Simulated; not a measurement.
# Molecular dynamics, with input and output: NaCr$_{2}$FeO$_{8}$ (part 4 of 4)

Continued. System: NaCr$_{2}$FeO$_{8}$ (C2/m, 24 atoms in the cell). Method: DFT PBEsol, scalar-relativistic, plane waves, PAW, spin-polarised; cutoff 150 eV, 2×2×2 k-mesh, Fermi–Dirac smearing of 0.05 eV, collinear spins. The structure derives from a Materials Project entry. One setting was made poor on purpose. It belongs to a series of runs on one base structure; here: dynamics from the start.

Geometry of the input (Å; fractional positions):
```
-8.5663  0.0000  0.0000
0.0000  -5.5482  0.0000
-0.3049  0.0000  7.2411
Na 0.5000  0.5000  0.5000
Cr 0.8682  0.5000  0.7885
Cr 0.1318  0.5000  0.2115
Fe 0.5000  0.5000  0.0000
O  0.7931  0.5000  0.5856
O  0.2069  0.5000  0.4144
O  0.9816  0.7554  0.8050
O  0.0184  0.2446  0.1950
O  0.0184  0.7554  0.1950
O  0.9816  0.2446  0.8050
O  0.7268  0.5000  0.9549
O  0.2732  0.5000  0.0451
Na -0.0000  0.0000  0.5000
Cr 0.3682  0.0000  0.7885
Cr 0.6318  0.0000  0.2115
Fe 0.0000  0.0000  0.0000
O  0.2931  0.0000  0.5856
O  0.7069  0.0000  0.4144
O  0.4816  0.2554  0.8050
O  0.5184  0.7446  0.1950
O  0.5184  0.2554  0.1950
O  0.4816  0.7446  0.8050
O  0.2268  0.0000  0.9549
O  0.7732  0.0000  0.0451
```

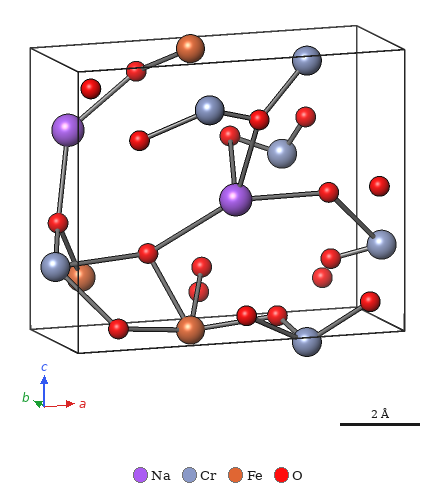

Figure 1. The geometry at step 200 of the log (ball-and-stick view of the cell of the calculation, seen slightly off an axis).

### Trajectory as extended XYZ, continued
```
24
Lattice="-8.5663 0.0000 0.0000 0.0000 -5.5482 0.0000 -0.3049 0.0000 7.2411" Properties=species:S:1:pos:R:3:forces:R:3 step=133 time_fs=133.0 energy=-33539.73517 temperature=4913.0
Na   -4.6716   -1.9126    3.4875   -0.1707   1.4582   1.1434
Cr   -6.9554   -2.9102    4.6424    7.3543  -7.0994  -2.3987
Cr   -0.2521   -2.8066    2.2734   -1.5392  -0.8848  -2.6925
Fe   -3.6288   -2.4613    0.1250    3.8832   0.8394   0.3132
O    -7.0547   -2.6601    3.1320    2.8940   0.4125   4.7700
O    -2.4362   -2.8943    2.6427    3.8064   2.4068   0.2952
O    -7.9564   -3.4253    5.4221   -4.0582   0.1679   1.9262
O     0.2217   -1.8417    1.3381   -1.0146  -4.9231   1.6174
O     0.1392   -4.2160    2.1455    0.0212   6.4814  -0.8193
O    -8.6200   -0.9843    6.1886    0.0154   0.3502   4.2518
O    -5.9917   -1.2452    6.6244   -1.4579  -1.8873  -4.4582
O    -2.6353   -3.6435   -1.8779   -0.5569  -2.5865   4.7843
Na   -0.8019    0.5310    4.5465   -1.5156   0.9924   0.6308
Cr   -3.2197   -0.2740    6.0253   13.4274   0.4114   1.7585
Cr   -5.9108   -1.2487    0.7061    2.8568   1.3756   7.1210
Fe   -1.2357    0.3423    0.8297   -3.4051  -3.2801  -3.9950
O    -2.1331   -1.0062    5.2555   -7.2075   1.4992   2.2942
O    -7.5178    0.3637    3.5169    2.2453   0.3043   1.9265
O    -4.5533   -0.3069    5.7700   -3.5062  -0.6034  -3.7344
O    -4.0572   -3.4065    2.1838   -2.4731  -1.6991  -6.0673
O    -4.5448   -0.8202    1.3332   -5.1484  -1.2703  -2.0340
O    -5.9237   -3.9631    4.8374   -3.4095   7.2034  -1.5327
O    -1.5162   -2.1734    7.0544   -3.0273   2.5148  -1.0229
O    -7.6521    0.1426    0.6041    1.9825  -2.1843  -4.0754
24
Lattice="-8.5663 0.0000 0.0000 0.0000 -5.5482 0.0000 -0.3049 0.0000 7.2411" Properties=species:S:1:pos:R:3:forces:R:3 step=200 time_fs=200.0 energy=-33543.84552 temperature=6275.8
Na   -4.6252   -1.5153    3.4837    0.0703  -0.3563  -0.4762
Cr   -6.4390   -4.0123    4.2706    2.6811  -3.8972   0.4236
Cr   -0.0430   -2.4825    1.9493   -2.6118  -2.5807   7.1824
Fe   -3.5218   -2.5367    0.0826   -6.1974   8.1933  -2.0034
O    -7.0373   -1.3833    3.5257    0.0667  -4.0654  -1.3885
O    -2.5751   -2.9100    2.0795    0.1195   1.0513  -1.9212
O    -6.9248   -3.2359    5.2732   -5.0736   3.2211   2.2735
O     1.2399   -2.7655    1.6433    1.5472  -0.2002  -2.1093
O    -0.4185   -3.6517    2.9234   -0.4171   2.9042  -5.4736
O    -9.3237   -0.6422    6.7010    0.5600   2.1260   0.2103
O    -6.0361   -2.1612    7.5881   -1.9458   5.4662  -4.3546
O    -2.4393   -4.1755   -0.6122    4.1132  -2.5070   0.6740
Na   -0.8522    1.5611    5.2558   -0.2596  -0.5103  -0.1190
Cr   -3.7657   -0.2810    5.9868    0.6562  -3.1086   4.5036
Cr   -6.2063   -0.9405   -0.2299    2.8406  -9.7359   3.6257
Fe   -1.2788    0.4584    1.3086    0.4273   3.9000  -1.9061
O    -2.0485   -0.9720    5.2422    1.0866  -1.2868  -1.9761
O    -8.1201   -0.2450    3.7356    1.1113   4.5219   1.2266
O    -5.0892   -0.4523    5.6312   -1.3797  -1.9321  -4.1051
O    -4.2011   -3.9656    1.5013   -0.5034   0.9602   4.7949
O    -4.4568   -0.0384    0.6648    0.2025  -2.7747  -0.2996
O    -5.1096   -4.0895    4.8086   -1.1816   0.2708  -4.5790
O    -1.8235   -1.9952    7.5459    4.7098  -0.3682   4.0647
O    -7.7084   -0.0403    0.8102   -0.6240   0.7094   1.7277
```

### Summary

| quantity | value |
| --- | --- |
| outcome | finished |
| mean temperature over the second half | 5465 K |
| trajectory | 200 steps, 200 fs |
| ensemble | nve |
| temperature in the input | 3000.0 K |
| time step | 1 fs |
| space group of the start (tolerance 0.01 Å) | C2/m (12) |
| electrons treated | 202 |
| potential energy (free energy of the electrons) (last step) | −33543.8455 eV |
| Fermi energy (last step) | 5.743 eV |
| net moment of the cell (last step) | 3.89 μB |
| integrated absolute moment (last step) | 6.03 μB |
| largest force (length of the vector) (last step) | 10.770 eV/Å |
| hardware | 4 threads of Intel Xeon (Granite Rapids), 16 GiB of memory available, shared host |
| wall time | 15 min (CPU time 57 min) |
| peak memory | 1.3 GiB |

### Notes

The electronic state found may not be the lowest one. Notes on the run: the cutoff is below the recommended one; starting moments were lost or changed. A deliberately poor setting: low cutoff. The k-point mesh may be coarse for a cell of this size, so the results may not be converged. So short a trajectory is not equilibrated.
